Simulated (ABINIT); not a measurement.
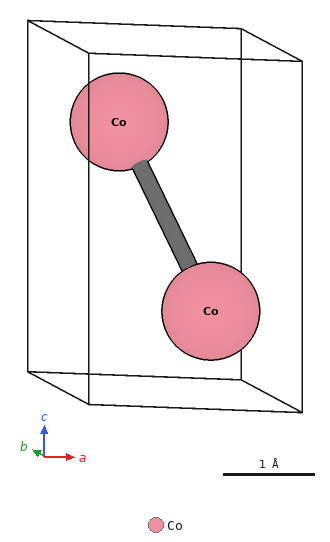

Figure 1. The structure as given in the input (ball-and-stick view of the cell of the calculation, seen slightly off an axis). An atom can appear more than once, as a periodic image. Near neighbours in the periodic cell (some may lie outside the picture): Co has 12 Co at 2.41 to 2.43 Å.

Single-point calculation, with input and output: Co

Co (2 atoms in the cell), computed with Kohn-Sham DFT of a periodic cell, LDA, PseudoDojo NC SR LDA v0.4.1 standard, spin-polarised (ABINIT 10.8.3).

The structure derives from a Materials Project entry.

**The input**
```
pp_dirpath "./"
pseudos "Co.upf"

acell 3*1.0 Angstrom
rprim
     2.4256776900     0.0000000000     0.0000000000
    -1.2128388400     2.1006985000     0.0000000000
     0.0000000000     0.0000000000     3.9216274000
ntypat 1
znucl 27
natom 2
typat 1 1
xcart
    -0.0000000088     1.4004656737     2.9412345110
     1.2128388588     0.7002328263     0.9803928890 Angstrom
chkprim 0
chksymtnons 0
tolsym 1.0e-6

ecut 48.0

kptopt 1
ngkpt 9 9 5
nshiftk 1
shiftk 0.0 0.0 0.0

ixc 7

nband 22
occopt 3
tsmear 0.05 eV

nsppol 2
spinat
     0.0000000000     0.0000000000     2.0000000000
     0.0000000000     0.0000000000     2.0000000000

nstep 100
tolvrs 1.0e-10

iomode 3
prtwf 0
prtden 0
prteig 0
prtebands 0
enunit 2
```

Run on 4 threads of Intel Xeon (Granite Rapids), 32 GiB of memory available, shared host.

Command:
```bash
mpirun --bind-to none -np 4 abinit run.abi > log 2>&1
```

**The program's output**
```
.Version 10.8.3 of ABINIT
 Symmetries : space group P-3 m 1 (#164); Bravais hP (primitive hexag.)
================================================================================
 Values of the parameters that define the memory need of the present run
     intxc =       0    ionmov =       0      iscf =       7    lmnmax =       6
     lnmax =       6     mgfft =      48  mpssoang =       3    mqgrid =    3001
     natom =       2  nloc_mem =       1    nspden =       2   nspinor =       1
    nsppol =       2      nsym =      12    n1xccc =    2501    ntypat =       1
    occopt =       3   xclevel =       1
       mpw =        2163          nfft =       43200          nkpt =          50
================================================================================
================================================================================

--------------------------------------------------------------------------------
------------- Echo of variables that govern the present computation ------------
--------------------------------------------------------------------------------
 -outvars: echo values of preprocessed input variables --------
            acell      1.8897261259E+00  1.8897261259E+00  1.8897261259E+00 Bohr
              amu      5.89332000E+01
          chkprim           0
      chksymtnons           0
             ecut      4.80000000E+01 Hartree
           enunit           2
              ixc           7
         kptrlatt        9    0    0      0    9    0      0    0    5
          kptrlen      3.70540088E+01
            natom           2
            nband          22
            ngfft          30      30      48
             nkpt          50
           nspden           2
           nsppol           2
            nstep         100
             nsym          12
           ntypat           1
           occopt           3
           prtden           0
        prtebands           0
           prteig           0
            prtwf           0
            rprim      2.4256776900E+00  0.0000000000E+00  0.0000000000E+00
                      -1.2128388400E+00  2.1006985000E+00  0.0000000000E+00
                       0.0000000000E+00  0.0000000000E+00  3.9216274000E+00
          spgroup         164
           spinat      0.0000000000E+00  0.0000000000E+00  2.0000000000E+00
                       0.0000000000E+00  0.0000000000E+00  2.0000000000E+00
           tolsym      1.00000000E-06
           tolvrs      1.00000000E-10
           tsmear      1.83746611E-03 Hartree
            typat      1  1
           xangst      2.9796844498E-10  1.4004656684E+00  2.9412345110E+00
                       1.2128388436E+00  7.0023283509E-01  9.8039288900E-01
            xcart      5.6307875518E-10  2.6464965621E+00  5.5581276979E+00
                       2.2919332493E+00  1.3232482827E+00  1.8526740560E+00
             xred      3.3333333250E-01  6.6666666750E-01  7.5000356000E-01
                       6.6666666583E-01  3.3333333417E-01  2.4999644000E-01
            znucl       27.00000

================================================================================

 chkinp: Checking input parameters for consistency.

================================================================================
== DATASET  1 ==================================================================

--- !DatasetInfo
iteration_state: {dtset: 1, }
dimensions: {natom: 2, nkpt: 50, mband: 22, nsppol: 2, nspinor: 1, nspden: 2, mpw: 2163, }
cutoff_energies: {ecut:  48.0, pawecutdg:  -1.0, }
electrons: {nelect:   3.40000000E+01, charge:   0.00000000E+00, occopt:   3.00000000E+00, tsmear:   1.83746611E-03, }
meta: {optdriver: 0, ionmov: 0, optcell: 0, iscf: 7, paral_kgb: 0, }
...

 Exchange-correlation functional for the present dataset will be:
  LDA: Perdew-Wang 92 LSD fit to Ceperley-Alder data - ixc=7
  J.P.Perdew and Y.Wang, PRB 45, 13244 (1992)

 Real(R)+Recip(G) space primitive vectors, cartesian coordinates (Bohr,Bohr^-1):
 R(1)=  4.5838665  0.0000000  0.0000000  G(1)=  0.2181564  0.1259527  0.0000000
 R(2)= -2.2919332  3.9697448  0.0000000  G(2)=  0.0000000  0.2519054  0.0000000
 R(3)=  0.0000000  0.0000000  7.4108018  G(3)=  0.0000000  0.0000000  0.1349382
 Unit cell volume ucvol=  1.3485273E+02 bohr^3
 Angles (23,13,12)=  9.00000000E+01  9.00000000E+01  1.20000000E+02 degrees

 getcut: wavevector=  0.0000  0.0000  0.0000  ngfft=  30  30  48
         ecut(hartree)=     48.000   => boxcut(ratio)=   2.07678

--- Pseudopotential description ------------------------------------------------
- pspini: atom type   1  psp file is ./Co.upf
12 -1012 2 -1 1372                            pspcod,pspxc,lmax,lloc,mmax
     nproj     2     2     2

   1.28672964E+03                                ecore*ucvol(ha*bohr**3)
--------------------------------------------------------------------------------

================================================================================

--- !BeginCycle
iteration_state: {dtset: 1, }
solver: {iscf: 7, nstep: 100, nline: 4, wfoptalg: 0, }
tolerances: {tolvrs: 1.00E-10, }
...

     iter   Etot(hartree)      deltaE(h)  residm     vres2   difmagsph maxmagsph
 ETOT  1  -305.31995962261    -3.053E+02 5.688E-01 1.558E+02 1.116E+00 1.116E+00
 ETOT  2  -305.52987448727    -2.099E-01 1.628E-01 7.663E+02 2.577E-01 1.374E+00
 ETOT  3  -305.66242355310    -1.325E-01 4.782E-03 1.451E+01 5.785E-02 1.316E+00
 ETOT  4  -305.66481603473    -2.392E-03 3.138E-03 1.314E+00 6.892E-02 1.385E+00
 ETOT  5  -305.66539714772    -5.811E-04 1.107E-03 2.093E-01 8.302E-02 1.468E+00
 ETOT  6  -305.66566274468    -2.656E-04 7.878E-04 5.855E-02 6.799E-02 1.536E+00
 ETOT  7  -305.66565950631     3.238E-06 3.466E-04 9.270E-02 1.562E-02 1.551E+00
 ETOT  8  -305.66567595532    -1.645E-05 1.998E-04 1.438E-02 1.007E-02 1.541E+00
 ETOT  9  -305.66567867765    -2.722E-06 9.192E-05 2.632E-04 1.740E-03 1.543E+00
 ETOT 10  -305.66567877348    -9.583E-08 5.026E-05 9.997E-07 7.224E-04 1.544E+00
 ETOT 11  -305.66567877395    -4.729E-10 2.349E-05 1.610E-08 5.718E-05 1.544E+00
 ETOT 12  -305.66567877395    -2.046E-12 1.273E-05 2.430E-10 3.889E-06 1.544E+00
 ETOT 13  -305.66567877395    -5.684E-13 5.967E-06 8.164E-11 6.078E-07 1.544E+00

 At SCF step   13       vres2   =  8.16E-11 < tolvrs=  1.00E-10 =>converged.

 Cartesian components of stress tensor (hartree/bohr^3)
  sigma(1 1)=  3.41108310E-06  sigma(3 2)=  0.00000000E+00
  sigma(2 2)=  3.41114596E-06  sigma(3 1)=  0.00000000E+00
  sigma(3 3)=  3.38667317E-06  sigma(2 1)= -1.68420534E-10

--- !ResultsGS
iteration_state: {dtset: 1, }
comment   : Summary of ground state results
lattice_vectors:
- [  4.5838665,   0.0000000,   0.0000000, ]
- [ -2.2919332,   3.9697448,   0.0000000, ]
- [  0.0000000,   0.0000000,   7.4108018, ]
lattice_lengths: [   4.58387,    4.58387,    7.41080, ]
lattice_angles: [ 90.000,  90.000, 120.000, ] # degrees, (23, 13, 12)
lattice_volume:   1.3485273E+02
convergence: {deltae: -5.684E-13, res2:  8.164E-11, residm:  5.967E-06, diffor: null, }
etotal    :  -3.05665679E+02
entropy   :   0.00000000E+00
fermie    :   4.78275029E-01
cartesian_stress_tensor: # hartree/bohr^3
- [  3.41108310E-06,  -1.68420534E-10,   0.00000000E+00, ]
- [ -1.68420534E-10,   3.41114596E-06,   0.00000000E+00, ]
- [  0.00000000E+00,   0.00000000E+00,   3.38667317E-06, ]
pressure_GPa:  -1.0012E-01
xred      :
- [  3.3333E-01,   6.6667E-01,   7.5000E-01, Co]
- [  6.6667E-01,   3.3333E-01,   2.5000E-01, Co]
cartesian_forces: # hartree/bohr
- [  0.00000000E+00,   3.47285382E-26,  -4.56106416E-06, ]
- [  0.00000000E+00,  -3.47285382E-26,   4.56106416E-06, ]
force_length_stats: {min:   4.56106416E-06, max:   4.56106416E-06, mean:   4.56106416E-06, }
...

 Integrated electronic and magnetization densities in atomic spheres:
 ------------------------------------------------------------------------------------------------------------
 Radius=ratsph(iatom), smearing ratsm=  0.0000. Diff(up-dn)=approximate z local magnetic moment.
    Atom    Radius    up_density   dn_density  Total(up+dn)  Diff(up-dn)
    1 Co   2.00000     8.429845     6.886090     15.315935     1.543755
    2 Co   2.00000     8.429845     6.886090     15.315935     1.543755
 ------------------------------------------------------------------------------------------------------------
  Sum:                16.859690    13.772180     30.631870     3.087510
 Total magnetization (from the atomic spheres):                3.087510
 Total magnetization (exact up - dn):                          2.992471

================================================================================

 ----iterations are completed or convergence reached----

 Mean square residual over all n,k,spin=   76.121E-10; max=  59.666E-07
 reduced coordinates (array xred) for    2 atoms
       0.333333332500      0.666666667502      0.750003560002
       0.666666665833      0.333333334169      0.249996439998
 rms dE/dt=  1.9515E-05; max dE/dt=  3.3801E-05; dE/dt below (all hartree)
    1       0.000000000000     -0.000000000000      0.000033801142
    2       0.000000000000     -0.000000000000     -0.000033801142

 cartesian coordinates (angstrom) at end:
    1      0.00000000029797     1.40046566842148     2.94123451100000
    2      1.21283884363130     0.70023283508815     0.98039288900000

 cartesian forces (hartree/bohr) at end:
    1      0.00000000000000     0.00000000000000    -0.00000456106416
    2      0.00000000000000    -0.00000000000000     0.00000456106416
 frms,max,avg= 2.6333316E-06 4.5610642E-06   0.000E+00  0.000E+00  0.000E+00 h/b

 cartesian forces (eV/Angstrom) at end:
    1      0.00000000000000     0.00000000000000    -0.00023453934910
    2      0.00000000000000    -0.00000000000000     0.00023453934910
 frms,max,avg= 1.3541136E-04 2.3453935E-04   0.000E+00  0.000E+00  0.000E+00 e/A
 length scales=  1.889726125908  1.889726125908  1.889726125908 bohr
              =  1.000000000000  1.000000000000  1.000000000000 angstroms
 Fermi (or HOMO) energy (hartree) =   0.47828   Average Vxc (hartree)=  -0.55858
 Magnetization (Bohr magneton)=  2.99247135E+00
 Total spin up =  1.84962357E+01   Total spin down =  1.55037643E+01
 Eigenvalues (hartree) for nkpt=  50  k points, SPIN UP:
 kpt#   1, nband= 22, wtk=  0.00247, kpt=  0.0000  0.0000  0.0000 (reduced coord)
  -3.01415   -3.01099   -1.68838   -1.67394   -1.67394   -1.67159   -1.67155   -1.67155
   0.13105    0.27608    0.38263    0.38375    0.38375    0.39730    0.39730    0.41233
   0.41233    0.45958    0.45958    0.47308    0.74281    1.30755
      occupation numbers for kpt#   1
   1.00000    1.00000    1.00000    1.00000    1.00000    1.00000    1.00000    1.00000
   1.00000    1.00000    1.00000    1.00000    1.00000    1.00000    1.00000    1.00000
   1.00000    0.99996    0.99996    0.94412    0.00000    0.00000
 prteigrs : prtvol=0 or 1, do not print more k-points.

 Eigenvalues (hartree) for nkpt=  50  k points, SPIN DOWN:
 kpt#   1, nband= 22, wtk=  0.00247, kpt=  0.0000  0.0000  0.0000 (reduced coord)
  -2.95836   -2.95507   -1.63045   -1.61549   -1.61549   -1.61299   -1.61299   -1.61272
   0.13611    0.30834    0.43487    0.43580    0.43580    0.45103    0.45103    0.46838
   0.46838    0.47761    0.51919    0.51919    0.77662    1.30802
      occupation numbers for kpt#   1
   1.00000    1.00000    1.00000    1.00000    1.00000    1.00000    1.00000    1.00000
   1.00000    1.00000    1.00000    1.00000    1.00000    1.00000    1.00000    0.99545
   0.99545    0.58917    0.00000    0.00000    0.00000    0.00000
 prteigrs : prtvol=0 or 1, do not print more k-points.

 Fermi (or HOMO) energy (eV) =  13.01453   Average Vxc (eV)= -15.19986
 Eigenvalues (   eV  ) for nkpt=  50  k points, SPIN UP:
 kpt#   1, nband= 22, wtk=  0.00247, kpt=  0.0000  0.0000  0.0000 (reduced coord)
 -82.01925  -81.93328  -45.94313  -45.55022  -45.55022  -45.48620  -45.48514  -45.48514
   3.56615    7.51249   10.41201   10.44243   10.44243   10.81113   10.81113   11.22010
  11.22010   12.50575   12.50575   12.87317   20.21297   35.58025
 prteigrs : prtvol=0 or 1, do not print more k-points.

 Eigenvalues (   eV  ) for nkpt=  50  k points, SPIN DOWN:
 kpt#   1, nband= 22, wtk=  0.00247, kpt=  0.0000  0.0000  0.0000 (reduced coord)
 -80.50113  -80.41160  -44.36693  -43.95965  -43.95965  -43.89160  -43.89160  -43.88438
   3.70387    8.39036   11.83351   11.85863   11.85863   12.27318   12.27318   12.74514
  12.74514   12.99650   14.12798   14.12798   21.13299   35.59291
 prteigrs : prtvol=0 or 1, do not print more k-points.

--- !EnergyTerms
iteration_state     : {dtset: 1, }
comment             : Components of total free energy in Hartree
kinetic             :  1.35302913159381E+02
hartree             :  7.17364173044633E+01
xc                  : -5.56357249257962E+01
Ewald energy        : -2.05070081624214E+02
psp_core            :  9.54173951764029E+00
local_psp           : -2.23313412741385E+02
non_local_psp       : -3.82269143878655E+01
internal            : -3.05665063697777E+02
'-kT*entropy'       : -6.15076175899614E-04
total_energy        : -3.05665678773953E+02
total_energy_eV     : -8.31758684725798E+03
band_energy         : -2.47915251394063E+01
...

 Cartesian components of stress tensor (hartree/bohr^3)
  sigma(1 1)=  3.41108310E-06  sigma(3 2)=  0.00000000E+00
  sigma(2 2)=  3.41114596E-06  sigma(3 1)=  0.00000000E+00
  sigma(3 3)=  3.38667317E-06  sigma(2 1)= -1.68420534E-10

-Cartesian components of stress tensor (GPa)         [Pressure= -1.0012E-01 GPa]
- sigma(1 1)=  1.00357530E-01  sigma(3 2)=  0.00000000E+00
- sigma(2 2)=  1.00359379E-01  sigma(3 1)=  0.00000000E+00
- sigma(3 3)=  9.96393646E-02  sigma(2 1)= -4.95510320E-06

== END DATASET(S) ==============================================================
================================================================================

 -outvars: echo values of variables after computation  --------
            acell      1.8897261259E+00  1.8897261259E+00  1.8897261259E+00 Bohr
           etotal     -3.0566567877E+02
            fcart      0.0000000000E+00  3.4728538243E-26 -4.5610641589E-06
                       0.0000000000E+00 -3.4728538243E-26  4.5610641589E-06
            rprim      2.4256776900E+00  0.0000000000E+00  0.0000000000E+00
                      -1.2128388400E+00  2.1006985000E+00  0.0000000000E+00
                       0.0000000000E+00  0.0000000000E+00  3.9216274000E+00
           strten      3.4110830961E-06  3.4111459611E-06  3.3866731662E-06
                       0.0000000000E+00  0.0000000000E+00 -1.6842053446E-10
           xangst      2.9796844498E-10  1.4004656684E+00  2.9412345110E+00
                       1.2128388436E+00  7.0023283509E-01  9.8039288900E-01
             xred      3.3333333250E-01  6.6666666750E-01  7.5000356000E-01
                       6.6666666583E-01  3.3333333417E-01  2.4999644000E-01
 Calculation completed.
```

**Results in brief**

- outcome: converged
- space group (tolerance 0.01 Å): P6₃/mmc (194)
- electrons treated: 34
- free energy: −8317.5868 eV
- Fermi energy: 13.015 eV
- gap on the k-point mesh: none (metallic)
- net moment of the cell: 2.99 μB
- pressure: −0.10 GPa
- largest force (length of the vector): under 0.001 eV/Å
- wall time: 30 s (CPU time 2 min)
- peak memory: 0.32 GiB
